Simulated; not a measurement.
**CrSn$_{15}$S$_{32}$ (charge +1): geometry relaxation (part 3 of 4)**

The same run, continued: CrSn$_{15}$S$_{32}$ (defect cell, 48 atoms in the cell, total charge +1); DFT PBE, scalar-relativistic, plane waves, PAW, spin-polarised; cutoff 420 eV, 2×2×2 k-mesh, Gaussian smearing of 0.01 eV, collinear spins. The structure derives from a Materials Project entry. It belongs to a series of runs on one base structure; here: Cr on a Sn site (a), charge +1, atoms relaxed at the host's cell.

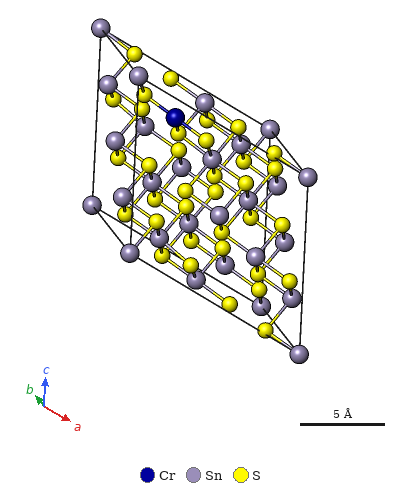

The geometry at step 5 of the log (ball-and-stick view of the cell of the calculation, seen slightly off an axis).

The program's output, continued
```
  k-point 1 ↑: bands = ["-68.3523", "-39.7909", "-39.6091", "-39.6037", "-16.6965", "-16.6945", "-16.6934", "-16.6934", "-16.6858", "-16.6836", "-16.6767", "-16.6766", "-16.6726", "-16.6716", "-16.6657", "-16.6650", "-16.6582", "-16.6532", "-16.6447", "-16.6393", "-16.6320", "-16.6308", "-16.6307", "-16.6277", "-16.6261", "-16.6205", "-16.6202", "-16.6192", "-16.6145", "-16.6119", "-16.6106", "-16.6093", "-16.6079", "-16.6078", "-16.6064", "-16.6053", "-16.6031", "-16.6014", "-16.6010", "-16.5990",
      "-16.5985", "-16.5983", "-16.5966", "-16.5964", "-16.5918", "-16.5912", "-16.5897", "-16.5874", "-16.5864", "-16.5861", "-16.5804", "-16.5802", "-16.5787", "-16.5782", "-16.5764", "-16.5748", "-16.5731", "-16.5728", "-16.5726", "-16.5721", "-16.5706", "-16.5705", "-16.5677", "-16.5667", "-16.5654", "-16.5615", "-16.5597", "-16.5590", "-16.5587", "-16.5577", "-16.5556", "-16.5551", "-16.5496", "-16.5494", "-16.5462", "-16.5461", "-16.5449", "-16.5419", "-16.5379", "-9.0002",
      "-8.9629", "-8.5427", "-8.5288", "-8.5195", "-8.4683", "-7.8699", "-7.8484", "-7.5431", "-7.5271", "-7.5220", "-7.4965", "-7.4804", "-7.4718", "-7.4632", "-7.4438", "-7.3613", "-7.2890", "-7.1019", "-7.0815", "-7.0564", "-6.9907", "-6.8775", "-6.8708", "-6.8376", "-6.8335", "-6.8301", "-6.8111", "-6.7931", "-6.7912", "-6.7690", "-6.7518", "-2.4573", "-2.4251", "-2.4144", "-2.3979", "-2.3383", "-2.3273", "-2.3213", "-2.1623", "-2.0517",
      "-1.7112", "-1.2410", "-1.1969", "-1.1696", "-0.9595", "-0.7399", "0.0834", "0.1014", "0.1925", "0.2025", "0.2616", "0.2996", "0.3412", "0.3516", "0.5302", "0.5418", "0.8637", "0.9010", "0.9800", "0.9831", "1.0269", "1.0278", "1.1076", "1.2178", "1.2221", "1.3352", "1.3614", "1.4999", "1.5538", "1.6285", "1.7130", "1.8568", "1.9200", "1.9270", "1.9983", "2.0171", "2.0542", "2.0545", "2.1032", "2.1566",
      "2.1971", "2.2254", "2.3300", "2.3650", "2.4839", "2.5305", "2.5448", "2.5640", "2.5702", "2.6290", "2.6634", "2.7531", "2.8246", "2.9371", "3.0272", "3.1179", "3.1348", "3.1898", "3.2912", "3.3139", "3.3527", "3.3794", "3.4130", "3.4693", "3.4707", "3.4955", "3.5340", "3.5722", "3.6072", "3.6527", "3.6862", "3.7388", "3.7515", "3.7592", "3.7831", "3.8068", "3.8136", "3.8143", "3.8459", "3.8839",
      "3.9116", "4.0090", "4.0531", "4.0779", "4.0894", "4.1315", "4.1363", "4.1393", "4.2375", "4.2717", "5.9576", "6.1235", "6.2112", "6.2473", "6.2823", "6.3328", "6.5383", "6.6273", "6.6477", "6.6740", "6.7158", "6.7245", "6.7553", "6.8151", "6.8517", "6.9179", "7.0182", "8.5494", "8.6503", "8.8600", "8.8713", "8.9301", "9.0971", "9.1651", "9.1897", "9.3919", "9.4789", "9.4937", "9.5711", "9.6243",
      "9.6292", "9.7327", "9.7644", "9.8441", "9.9481", "10.1763", "10.2201", "10.2234", "10.2598", "10.2772", "10.3463", "10.3674", "10.4029", "10.4062", "10.4182", "10.4417", "10.4472"]
  k-point 2 ↑: bands = ["-68.3523", "-39.7909", "-39.6091", "-39.6037", "-16.7054", "-16.7002", "-16.6991", "-16.6802", "-16.6796", "-16.6795", "-16.6754", "-16.6745", "-16.6739", "-16.6691", "-16.6656", "-16.6618", "-16.6577", "-16.6513", "-16.6480", "-16.6388", "-16.6359", "-16.6356", "-16.6315", "-16.6298", "-16.6266", "-16.6218", "-16.6201", "-16.6175", "-16.6173", "-16.6142", "-16.6111", "-16.6106", "-16.6101", "-16.6086", "-16.6081", "-16.6030", "-16.6007", "-16.6002", "-16.6002", "-16.5995",
      "-16.5985", "-16.5971", "-16.5946", "-16.5925", "-16.5914", "-16.5909", "-16.5901", "-16.5881", "-16.5862", "-16.5856", "-16.5802", "-16.5796", "-16.5789", "-16.5782", "-16.5755", "-16.5753", "-16.5730", "-16.5728", "-16.5720", "-16.5713", "-16.5712", "-16.5698", "-16.5692", "-16.5679", "-16.5671", "-16.5657", "-16.5620", "-16.5581", "-16.5575", "-16.5569", "-16.5559", "-16.5540", "-16.5503", "-16.5480", "-16.5464", "-16.5462", "-16.5436", "-16.5401", "-16.5382", "-9.1445",
      "-8.6808", "-8.6595", "-8.5285", "-8.4938", "-8.1235", "-8.0965", "-8.0937", "-8.0607", "-7.5252", "-7.5087", "-7.4700", "-7.4006", "-7.4003", "-7.3999", "-7.1648", "-7.1355", "-7.1236", "-7.0982", "-7.0799", "-7.0150", "-6.9224", "-6.9200", "-6.8997", "-6.8977", "-6.8963", "-6.8802", "-6.8597", "-6.8506", "-6.8355", "-6.7937", "-6.7608", "-2.6499", "-2.6098", "-2.5310", "-2.5286", "-2.4045", "-2.3283", "-2.1208", "-1.7374", "-1.7007",
      "-1.6948", "-1.4335", "-1.1931", "-1.1322", "-1.0086", "-0.7862", "-0.0251", "-0.0237", "-0.0065", "0.2453", "0.4222", "0.4526", "0.4754", "0.5564", "0.6109", "0.6554", "0.7382", "0.7665", "0.8804", "0.9292", "0.9620", "1.0165", "1.1633", "1.2246", "1.3375", "1.4464", "1.4876", "1.5128", "1.5374", "1.6100", "1.6908", "1.7222", "1.7814", "1.8442", "1.8572", "1.9120", "1.9300", "1.9469", "2.0227", "2.0612",
      "2.1886", "2.2309", "2.2534", "2.3162", "2.3419", "2.4472", "2.5325", "2.5440", "2.6140", "2.6893", "2.7138", "2.8157", "3.0510", "3.1120", "3.1833", "3.2127", "3.3189", "3.3221", "3.3453", "3.3628", "3.3988", "3.4321", "3.4384", "3.4538", "3.5317", "3.5635", "3.5969", "3.6042", "3.6481", "3.6489", "3.6845", "3.7042", "3.7205", "3.7227", "3.7392", "3.7881", "3.8085", "3.8518", "3.8522", "3.8782",
      "3.8882", "3.9112", "3.9947", "4.0116", "4.0495", "4.0705", "4.1087", "4.1595", "4.2205", "4.2413", "5.7488", "5.7492", "5.8304", "6.4607", "6.5105", "6.5484", "6.6040", "6.6508", "6.6634", "6.7155", "6.7269", "6.7390", "6.8069", "6.8559", "6.8577", "7.0060", "7.0412", "7.9372", "8.8456", "8.9006", "8.9284", "8.9540", "9.1384", "9.2593", "9.3738", "9.3960", "9.3982", "9.5311", "9.5423", "9.6536",
      "9.6853", "9.7717", "9.7744", "9.8775", "9.8792", "10.0973", "10.1266", "10.1740", "10.1835", "10.2492", "10.3559", "10.3963", "10.4015", "10.4225", "10.4381", "10.4423", "10.4687"]
  k-point 3 ↓: bands = ["-66.0358", "-37.7676", "-37.2102", "-37.1936", "-16.6990", "-16.6920", "-16.6919", "-16.6919", "-16.6897", "-16.6870", "-16.6727", "-16.6647", "-16.6630", "-16.6629", "-16.6609", "-16.6606", "-16.6594", "-16.6502", "-16.6447", "-16.6386", "-16.6362", "-16.6353", "-16.6283", "-16.6232", "-16.6202", "-16.6195", "-16.6181", "-16.6168", "-16.6154", "-16.6124", "-16.6116", "-16.6094", "-16.6067", "-16.6063", "-16.6054", "-16.6026", "-16.6025", "-16.6014", "-16.6005", "-16.5999",
      "-16.5949", "-16.5938", "-16.5933", "-16.5916", "-16.5891", "-16.5864", "-16.5857", "-16.5849", "-16.5826", "-16.5823", "-16.5820", "-16.5782", "-16.5769", "-16.5755", "-16.5751", "-16.5731", "-16.5717", "-16.5711", "-16.5694", "-16.5684", "-16.5660", "-16.5657", "-16.5620", "-16.5612", "-16.5590", "-16.5580", "-16.5566", "-16.5561", "-16.5545", "-16.5541", "-16.5532", "-16.5511", "-16.5498", "-16.5489", "-16.5486", "-16.5481", "-16.5449", "-16.5401", "-16.5380", "-9.0596",
      "-9.0313", "-8.4650", "-8.4386", "-8.4203", "-8.4121", "-8.1686", "-8.1447", "-7.7262", "-7.7259", "-7.7056", "-7.6849", "-7.4154", "-7.3944", "-7.3521", "-7.3423", "-7.1681", "-7.0811", "-7.0806", "-7.0698", "-7.0421", "-7.0205", "-6.9940", "-6.9372", "-6.9343", "-6.9031", "-6.8916", "-6.8721", "-6.8686", "-6.8682", "-6.8485", "-6.8457", "-2.6764", "-2.6318", "-2.5273", "-2.4929", "-2.3011", "-2.2486", "-2.2478", "-1.9684", "-1.6476",
      "-1.5569", "-1.3359", "-1.3094", "-1.2915", "-0.9804", "-0.7235", "0.0430", "0.1160", "0.1283", "0.1536", "0.2362", "0.2363", "0.4576", "0.5643", "0.6592", "0.7540", "0.7693", "0.9309", "0.9421", "0.9656", "1.1647", "1.1766", "1.2067", "1.2371", "1.2485", "1.3337", "1.3482", "1.3858", "1.4807", "1.5799", "1.5917", "1.7129", "1.7558", "1.7905", "1.8173", "1.8478", "1.9455", "1.9848", "2.0478", "2.0545",
      "2.1718", "2.2567", "2.2706", "2.3558", "2.3576", "2.6131", "2.7629", "2.7921", "2.8715", "2.9139", "2.9533", "2.9630", "2.9905", "3.0462", "3.0843", "3.1942", "3.2588", "3.2949", "3.3068", "3.4475", "3.4513", "3.4759", "3.4851", "3.4919", "3.5112", "3.5464", "3.5788", "3.5920", "3.6094", "3.6224", "3.6303", "3.6541", "3.6862", "3.6996", "3.7097", "3.7206", "3.7669", "3.7818", "3.8078", "3.8108",
      "3.8194", "3.8633", "3.8699", "3.9541", "3.9554", "3.9563", "4.0187", "5.4269", "5.4962", "5.5494", "5.9726", "5.9821", "6.1610", "6.2865", "6.4724", "6.5742", "6.7050", "6.7246", "6.8446", "6.8764", "6.9115", "6.9243", "6.9785", "7.0387", "7.1289", "7.3840", "7.4551", "8.4981", "8.5690", "9.0621", "9.0892", "9.2031", "9.2358", "9.2869", "9.4329", "9.4334", "9.4772", "9.4962", "9.5083", "9.5884",
      "9.6139", "9.6832", "9.7873", "9.8681", "9.9122", "9.9441", "9.9519", "10.0218", "10.0728", "10.1100", "10.1701", "10.2121", "10.2988", "10.3379", "10.3570", "10.3665", "10.3851"]
--- Relaxed structure (5 steps of the walk, 5 accepted, 0 SCFs on fresh bases) ---
  F+E_penalty+E_count = -122629.28582832 eV   max|allowed force component| = 1.793e-2 eV/Å
  atoms:
    - { symbol: Cr, position: [0.25000000000000006, 0.12499999999999999, 0.875] }
    - { symbol: Sn, position: [-0.001759419138368315, -0.0008504404780755926, 0.0003914218854040218] }
    - { symbol: Sn, position: [0.5017664458873029, -0.00016827851588905254, 0.5011116292633828] }
    - { symbol: Sn, position: [-0.001766445887302837, 0.250168278515889, 0.24888837073661704] }
    - { symbol: Sn, position: [0.5017594191383684, 0.2508504404780756, 0.7496085781145961] }
    - { symbol: Sn, position: [-0.0017664458873028973, 0.49934518337608, 0.4980652755968081] }
    - { symbol: Sn, position: [-0.0017594191383682393, 0.7478491589762278, 0.7490910213397074] }
    - { symbol: Sn, position: [0.7500000000000001, 0.12500000000000003, 0.3750000000000001] }
    - { symbol: Sn, position: [0.25000000000000006, 0.37652609831744316, 0.1265260983174431] }
    - { symbol: Sn, position: [0.7500000000000001, 0.37485008242677464, 0.6248500824267746] }
    - { symbol: Sn, position: [0.24999999999999997, 0.6250000000000001, 0.375] }
    - { symbol: Sn, position: [0.7500000000000002, 0.6250000000000001, 0.875] }
    - { symbol: Sn, position: [0.24999999999999994, 0.873473901682557, 0.623473901682557] }
    - { symbol: Sn, position: [0.5017594191383683, 0.5021508410237723, 0.0009089786602927761] }
    - { symbol: Sn, position: [0.5017664458873029, 0.75065481662392, 0.2519347244031919] }
    - { symbol: Sn, position: [0.7500000000000001, 0.8751499175732256, 0.12514991757322555] }
    - { symbol: S, position: [0.42495944599035324, 0.31841080678649686, 0.0888346572000834] }
    - { symbol: S, position: [0.19062929028037184, 0.20811328014811817, 0.23193479290940372] }
    - { symbol: S, position: [0.6922097665977243, 0.2085760793249494, 0.7345545439657297] }
    - { symbol: S, position: [0.19024773798324873, 0.4580529786418418, 0.4821947593414071] }
    - { symbol: S, position: [0.6910681474723428, 0.45789192519853084, 0.9831762222738121] }
    - { symbol: S, position: [0.19062929028037182, 0.708694497370968, 0.7325160101322535] }
    - { symbol: S, position: [0.19244287071725402, 0.9699019772333677, 0.9725408934838868] }
    - { symbol: S, position: [0.9417089158571971, 0.33416125902003835, 0.6079960515491483] }
    - { symbol: S, position: [0.4421748610264039, 0.5826849572310315, 0.3586268142348321] }
    - { symbol: S, position: [0.9421201363656617, 0.5842138980245725, 0.8588401616704857] }
    - { symbol: S, position: [0.442174861026404, 0.8335480467915719, 0.6094899037953726] }
    - { symbol: S, position: [0.9421201363656615, 0.833279974695176, 0.10790623834108902] }
    - { symbol: S, position: [0.4249594459903531, 0.08612478879026975, 0.8565486392038564] }
    - { symbol: S, position: [0.6922097665977242, 0.7076552226319944, 0.2336336872727749] }
    - { symbol: S, position: [0.6936119470295055, 0.9591110892453446, 0.48450085778416074] }
    - { symbol: S, position: [0.9417089158571972, 0.08371286430804888, 0.3575476568371587] }
    - { symbol: S, position: [0.8063880529704948, 0.2908889107546553, 0.26549914221583937] }
    - { symbol: S, position: [0.5582910841428029, 0.1662871356919512, 0.3924523431628413] }
    - { symbol: S, position: [0.07504055400964682, 0.1638752112097302, 0.8934513607961438] }
    - { symbol: S, position: [0.5578798636343386, 0.41672002530482416, 0.642093761658911] }
    - { symbol: S, position: [0.05782513897359612, 0.4164519532084283, 0.14051009620462768] }
    - { symbol: S, position: [0.5578798636343385, 0.6657861019754276, 0.8911598383295145] }
    - { symbol: S, position: [0.5582910841428028, 0.9158387409799618, 0.1420039484508518] }
    - { symbol: S, position: [0.30755712928274637, 0.28009802276663276, 0.7774591065161136] }
    - { symbol: S, position: [0.807790233402276, 0.5423447773680056, 0.5163663127272252] }
    - { symbol: S, position: [0.3093707097196282, 0.5413055026290319, 0.017483989867746366] }
    - { symbol: S, position: [0.8089318525276576, 0.7921080748014693, 0.7668237777261884] }
    - { symbol: S, position: [0.30975226201675127, 0.7919470213581583, 0.26780524065859307] }
    - { symbol: S, position: [0.8077902334022758, 0.04142392067505067, 0.015445456034270388] }
    - { symbol: S, position: [0.05782513897359602, 0.6673150427689685, 0.39137318576516794] }
    - { symbol: S, position: [0.075040554009647, 0.9315891932135034, 0.6611653427999169] }
    - { symbol: S, position: [0.30937070971962827, 0.041886719851881804, 0.5180652070905964] }
--- Löwdin populations: 48 sites ---
  site symbol       q [e]    m [muB]
     0     Cr     13.2666     2.3741
     1     Sn     13.1837     0.0305
     2     Sn     13.1874     0.0011
     3     Sn     13.1874     0.0011
     4     Sn     13.1837     0.0305
     5     Sn     13.1874     0.0011
     6     Sn     13.1837     0.0305
     7     Sn     13.1872     0.0013
     8     Sn     13.1833     0.0303
     9     Sn     13.1860     0.0015
    10     Sn     13.1858     0.0012
    11     Sn     13.1878     0.0013
    12     Sn     13.1833     0.0303
    13     Sn     13.1837     0.0305
    14     Sn     13.1874     0.0011
    15     Sn     13.1860     0.0015
    16      S      6.2693    -0.2417
    17      S      6.2924    -0.0085
    18      S      6.3116    -0.0053
    19      S      6.3117    -0.0054
    20      S      6.2931    -0.0029
    21      S      6.2924    -0.0085
    22      S      6.2717    -0.2342
    23      S      6.3119    -0.0103
    24      S      6.3106    -0.0040
    25      S      6.3096    -0.0053
    26      S      6.3106    -0.0040
    27      S      6.3096    -0.0053
    28      S      6.2693    -0.2417
    29      S      6.3116    -0.0053
    30      S      6.3129    -0.0076
    31      S      6.3119    -0.0103
    32      S      6.3129    -0.0076
    33      S      6.3119    -0.0103
    34      S      6.2693    -0.2417
    35      S      6.3096    -0.0053
    36      S      6.3106    -0.0040
    37      S      6.3096    -0.0053
    38      S      6.3119    -0.0103
    39      S      6.2717    -0.2342
    40      S      6.3116    -0.0053
    41      S      6.2924    -0.0085
    42      S      6.2931    -0.0029
    43      S      6.3117    -0.0054
    44      S      6.3116    -0.0053
    45      S      6.3106    -0.0040
    46      S      6.2693    -0.2417
    47      S      6.2924    -0.0085
  spilling = 0.005660 (of n_electrons = 415.000000)
```

File populations.tsv
```
# site	symbol	l	j	q_up	q_dn
# orbitals = lowdin
# n_electrons = 415.000000
# spilling = 0.005660
0	Cr	0_3S	-	0.996955	0.997148
0	Cr	0_4S	-	0.274620	0.250556
0	Cr	1_3P	-	2.997005	2.998389
0	Cr	2_3D	-	3.551809	1.200159
1	Sn	0_5S	-	0.627837	0.614017
1	Sn	1_5P	-	0.980588	0.963667
1	Sn	2_4D	-	4.998663	4.998936
2	Sn	0_5S	-	0.618681	0.618216
2	Sn	1_5P	-	0.976626	0.975914
2	Sn	2_4D	-	4.998983	4.999018
3	Sn	0_5S	-	0.618681	0.618216
3	Sn	1_5P	-	0.976626	0.975914
3	Sn	2_4D	-	4.998983	4.999018
4	Sn	0_5S	-	0.627837	0.614017
4	Sn	1_5P	-	0.980588	0.963667
4	Sn	2_4D	-	4.998663	4.998936
5	Sn	0_5S	-	0.618681	0.618216
5	Sn	1_5P	-	0.976626	0.975914
5	Sn	2_4D	-	4.998983	4.999018
6	Sn	0_5S	-	0.627837	0.614017
6	Sn	1_5P	-	0.980588	0.963667
6	Sn	2_4D	-	4.998663	4.998936
7	Sn	0_5S	-	0.618758	0.618221
7	Sn	1_5P	-	0.976510	0.975686
7	Sn	2_4D	-	4.998987	4.999024
8	Sn	0_5S	-	0.627696	0.614064
8	Sn	1_5P	-	0.980464	0.963508
8	Sn	2_4D	-	4.998661	4.998933
9	Sn	0_5S	-	0.620267	0.619274
9	Sn	1_5P	-	0.974517	0.973958
9	Sn	2_4D	-	4.998982	4.999029
10	Sn	0_5S	-	0.620222	0.619343
10	Sn	1_5P	-	0.974267	0.973929
10	Sn	2_4D	-	4.998998	4.999026
11	Sn	0_5S	-	0.618179	0.617760
11	Sn	1_5P	-	0.977346	0.976476
11	Sn	2_4D	-	4.998994	4.999010
12	Sn	0_5S	-	0.627696	0.614064
12	Sn	1_5P	-	0.980464	0.963508
12	Sn	2_4D	-	4.998661	4.998933
13	Sn	0_5S	-	0.627837	0.614017
13	Sn	1_5P	-	0.980588	0.963667
13	Sn	2_4D	-	4.998663	4.998936
14	Sn	0_5S	-	0.618681	0.618216
14	Sn	1_5P	-	0.976626	0.975914
14	Sn	2_4D	-	4.998983	4.999018
15	Sn	0_5S	-	0.620267	0.619274
15	Sn	1_5P	-	0.974517	0.973958
15	Sn	2_4D	-	4.998982	4.999029
16	S	0_3S	-	0.899571	0.897912
16	S	1_3P	-	2.114243	2.357583
```

Timing: a run of the PBE relaxation behind this (48 atoms in its input) took 10 min of wall time on 4 threads of Arm Neoverse V2, with a peak memory of 6.8 GiB. The command was `dft run input.yaml --threads 4 --pin off --max-ram 10240MiB --backend cpu --events-out ev --progress --plain --runs-dir out`. The machine was shared with other jobs. The program was a development build.
